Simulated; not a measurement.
## What a change does: single-point calculation on Li₃Hg

System: Li₃Hg (4 atoms in the cell).
Method of the first run: DFT PBE, scalar-relativistic, plane waves, PAW, no spin polarisation.

The structure derives from an entry of the Crystallography Open Database. Text and figures count atoms from 1; the logs count them from 0 in places.

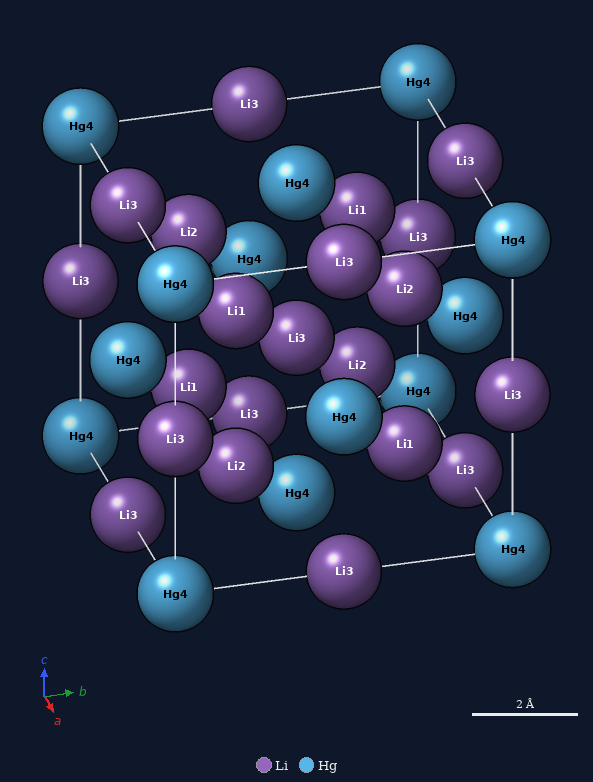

Fig. 1: The input geometry (spheres-only view of the cell 4 times as large as that of the calculation, set on its symmetry axes, seen at an oblique angle; atoms are numbered from 1 in the order of the input).

**Input, the first run**
```yaml
crystal:
  lattice:
    - [0.0, 3.3507027, 3.3507027]
    - [3.3507027, 0.0, 3.3507027]
    - [3.3507027, 3.3507027, 0.0]
  atoms:
    - { symbol: Li, position: [0.25, 0.25, 0.25] }
    - { symbol: Li, position: [0.75, 0.75, 0.75] }
    - { symbol: Li, position: [0.5, 0.5, 0.5] }
    - { symbol: Hg, position: [0.0, 0.0, 0.0] }
basis:
  ecutwfc: 420
kpoints:
  mp_grid: { grid: [12, 12, 12] }
hamiltonian:
  xc: pbe
scf:
  occupations: { method: gaussian, width: 0.1 }
output:
  forces: true
  stress: true
  eigenvalues: true
```

Hardware: 1 thread of an x86-64 CPU, shared host.

**Output, shortened to warnings, some set-up lines, iterations and results (the first run)**
```
Basis set: ecut = 420 eV, 1459 PW (Γ), exchange–correlation on 64×64×64 points (8 copies of the dense FFT grid, shifted against one another)
Symmetry: 48 space group operations
k-points: 72 of 1728
Initial density: superposition of atomic densities (neutral atoms: chi_scale 0, normalization atom), corrected by the library's trained network
[...]
SCF iter   1: F=—  HF=-14428.638946 eV  |F-HF|=—  |Δ(HF+E_count)|=         —  Δρ=7.73e-4  dr2=8.36e-4  ethr=1.77e-3  ⟨swp⟩=4.3  Hψ=5579  notcnv=0
SCF iter   2: F=—  HF=-14428.639185 eV  |F-HF|=—  |Δ(HF+E_count)|=   2.39e-4  Δρ=4.73e-4  dr2=3.41e-4  ethr=2.88e-6  ⟨swp⟩=2.1  Hψ=2350  notcnv=0
SCF iter   3: F=—  HF=-14428.639106 eV  |F-HF|=—  |Δ(HF+E_count)|=   7.87e-5  Δρ=1.36e-4  dr2=4.29e-5  ethr=1.18e-6  ⟨swp⟩=2.0  Hψ=1468  notcnv=0
SCF iter   4: F=—  HF=-14428.639070 eV  |F-HF|=—  |Δ(HF+E_count)|=   3.65e-5  Δρ=7.06e-5  dr2=3.91e-6  ethr=1.48e-7  ⟨swp⟩=2.0  Hψ=1819  notcnv=0
SCF iter   5: F=—  HF=-14428.639070 eV  |F-HF|=—  |Δ(HF+E_count)|=   1.38e-7  Δρ=1.99e-5  dr2=5.45e-7  ethr=1.35e-8  ⟨swp⟩=2.5  Hψ=2308  notcnv=0
SCF iter   6: F=-14428.639069 eV  HF=-14428.639070 eV  |F-HF|=5.05e-8  |Δ(HF+E_count)|=   6.75e-8  Δρ=8.39e-6  dr2=7.62e-8  ethr=3.45e-10  ⟨swp⟩=6.0  Hψ=5207  notcnv=0
SCF 1 converged in 6 iterations: F = -14428.639069 eV  dr2 = 7.62e-8
SCF converged after 6 iterations
Free energy (F): -14428.639069 eV
Harris-Foulkes:  -14428.639070 eV  (|F-HF|=5.05e-8)
Internal energy: -14428.630949 eV  (E = F + TS)
E sigma→0 (E₀):  -14428.635009 eV
Entropy (-TS):   -0.008121 eV (-2.030 meV/atom)
Fermi energy:    5.769704 eV
--- Per-component energies (eV) ---
  E_band       = -805.961448
  E_kinetic    = 667.806014
  E_local      = -3948.367146  (includes V_loc(G=0)·N_el)
  E_nonlocal   = -29.537632
  E_hartree    = 1642.783698
  E_xc         = -252.276502
  E_vxc        = -303.343438  (∫ρ·V_xc dr)
  E_paw        = -10006.333628  (= ΣΔE_a)
  E_vpaw       = -478.103575  (= ΣTr[D̂ρ^β])
  E_aug_tail   = 0.001038  (compensation charges beyond the density's cutoff)
  E_ewald      = -2502.706790
  E_smearing   = -0.008121  (= −TS)
  E_closure    = 0.000000  (closes the sum)
  Σ components = -14428.639069   (vs F -14428.639069, Δ=0.00e0)
--- Forces (eV/Å), atoms counted from 1 ---
  atom   1  Li    -0.00000000     0.00000000     0.00000000
  atom   2  Li     0.00000000     0.00000000    -0.00000000
  atom   3  Li     0.00000000     0.00000000     0.00000000
  atom   4  Hg    -0.00000000     0.00000000    -0.00000000
  max |Σ_I F_I| component: 1.39e-17 eV/Å
--- Stress (GPa, compression-positive) ---
       -1.572442      -0.000000      -0.000000
        0.000000      -1.572442       0.000000
       -0.000000      -0.000000      -1.572442
  P = ⅓ Tr σ = -1.5724 GPa (-15.724 kbar)
```

The input of the second run differs as follows (lines with − go, lines with + come):
```diff
-    - [0.0, 3.3507027, 3.3507027]
-    - [3.3507027, 0.0, 3.3507027]
-    - [3.3507027, 3.3507027, 0.0]
+    - [0.0, 3.417854535, 3.417854535]
+    - [3.417854535, 0.0, 3.417854535]
+    - [3.417854535, 3.417854535, 0.0]
-  xc: pbe
+  xc: pbesol
```

Predict how the results change.

The total energies belong to different methods, so their difference says nothing on which is more stable or more accurate. The pressure goes from −1.57 to −3.34 GPa. The volume per atom goes from 18.81 to 19.96 Å³. The functional changes from PBE to PBEsol. The number of SCF iterations is the same. The plane waves at Γ go from 1459 to 1471.

**Output, shortened to warnings, some set-up lines, iterations and results (the second run)**
```
Basis set: ecut = 420 eV, 1471 PW (Γ), exchange–correlation on 72×72×72 points (8 copies of the dense FFT grid, shifted against one another)
Symmetry: 48 space group operations
k-points: 72 of 1728
Initial density: superposition of atomic densities (neutral atoms: chi_scale 0, normalization atom), corrected by the library's trained network
[...]
SCF iter   1: F=—  HF=-14278.073798 eV  |F-HF|=—  |Δ(HF+E_count)|=         —  Δρ=1.71e-3  dr2=1.17e-3  ethr=1.77e-3  ⟨swp⟩=4.4  Hψ=5568  notcnv=0
SCF iter   2: F=—  HF=-14278.072174 eV  |F-HF|=—  |Δ(HF+E_count)|=   1.62e-3  Δρ=7.53e-4  dr2=2.04e-4  ethr=4.02e-6  ⟨swp⟩=2.2  Hψ=2624  notcnv=0
SCF iter   3: F=—  HF=-14278.071804 eV  |F-HF|=—  |Δ(HF+E_count)|=   3.70e-4  Δρ=1.32e-4  dr2=1.46e-5  ethr=7.05e-7  ⟨swp⟩=2.0  Hψ=2082  notcnv=0
SCF iter   4: F=—  HF=-14278.071805 eV  |F-HF|=—  |Δ(HF+E_count)|=   6.29e-7  Δρ=5.77e-5  dr2=3.44e-6  ethr=5.03e-8  ⟨swp⟩=2.0  Hψ=1915  notcnv=0
SCF iter   5: F=—  HF=-14278.071804 eV  |F-HF|=—  |Δ(HF+E_count)|=   5.23e-7  Δρ=1.20e-5  dr2=1.79e-7  ethr=1.19e-8  ⟨swp⟩=1.8  Hψ=1432  notcnv=0
SCF iter   6: F=-14278.071804 eV  HF=-14278.071804 eV  |F-HF|=1.58e-9  |Δ(HF+E_count)|=   1.79e-8  Δρ=2.72e-6  dr2=4.25e-9  ethr=3.45e-10  ⟨swp⟩=5.5  Hψ=4720  notcnv=0
SCF 1 converged in 6 iterations: F = -14278.071804 eV  dr2 = 4.25e-9
SCF converged after 6 iterations
Free energy (F): -14278.071804 eV
Harris-Foulkes:  -14278.071804 eV  (|F-HF|=1.58e-9)
Internal energy: -14278.063832 eV  (E = F + TS)
E sigma→0 (E₀):  -14278.067818 eV
Entropy (-TS):   -0.007972 eV (-1.993 meV/atom)
Fermi energy:    5.205312 eV
--- Per-component energies (eV) ---
  E_band       = -817.542233
  E_kinetic    = 666.617870
  E_local      = -4036.570537  (includes V_loc(G=0)·N_el)
  E_nonlocal   = -25.304955
  E_hartree    = 1678.245847
  E_xc         = -249.350443
  E_vxc        = -301.078992  (∫ρ·V_xc dr)
  E_paw        = -9858.496004  (= ΣΔE_a)
  E_vpaw       = -477.702244  (= ΣTr[D̂ρ^β])
  E_aug_tail   = 0.000935  (compensation charges beyond the density's cutoff)
  E_ewald      = -2453.535196
  E_core_change = 0.328651  (= ΣΔE_core)
  E_smearing   = -0.007972  (= −TS)
  E_closure    = 0.000000  (closes the sum)
  Σ components = -14278.071804   (vs F -14278.071804, Δ=0.00e0)
--- Forces (eV/Å), atoms counted from 1 ---
  atom   1  Li     0.00000000    -0.00000000    -0.00000000
  atom   2  Li     0.00000000     0.00000000    -0.00000000
  atom   3  Li     0.00000000     0.00000000     0.00000000
  atom   4  Hg    -0.00000000     0.00000000     0.00000000
  max |Σ_I F_I| component: 1.39e-17 eV/Å
--- Stress (GPa, compression-positive) ---
       -3.336948      -0.000000      -0.000000
       -0.000000      -3.336948      -0.000000
       -0.000000       0.000000      -3.336948
  P = ⅓ Tr σ = -3.3369 GPa (-33.369 kbar)
```

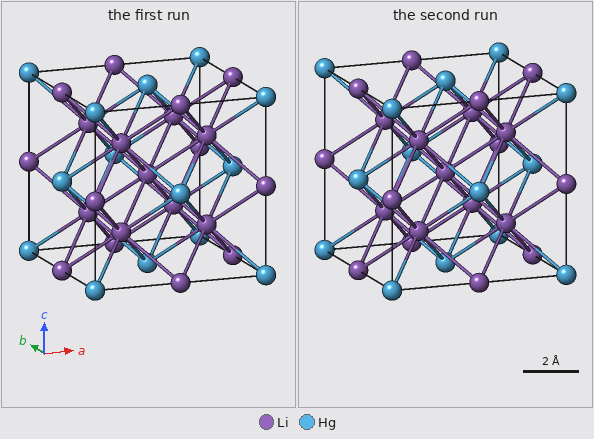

Fig. 2: The two input geometries at one scale (ball-and-stick view of the cell 4 times as large as that of the calculation, set on its symmetry axes, seen slightly off an axis). The atoms keep their places relative to the cell (all moves are under 0.005 Å). Cell: a = b = c 6.701 → 6.836 Å (+2.0 %). Volume +6.1 %. Among the contacts that change: Li–Li 2.902 → 2.960 Å, Hg–Li 2.902 → 2.960 Å.

**The two runs side by side**

```csv
quantity,the first run,the second run
outcome,converged,converged
free energy per atom (eV),−3607.1598,−3569.5180
"energy per atom, smearing taken to zero (eV)",−3607.1588,−3569.5170
gap on the mesh (eV),0.00,0.00
pressure (GPa),−1.57,−3.34
volume per atom (Å³),18.81,19.96
largest force (eV/Å),0.000,0.000
SCF iterations,6,6
irreducible k-points,72,72
plane waves at Γ,1459,1471
wall time (shared host),3 s,3.2 s
```

For both runs: Spin–orbit coupling is left out, which matters for Hg.
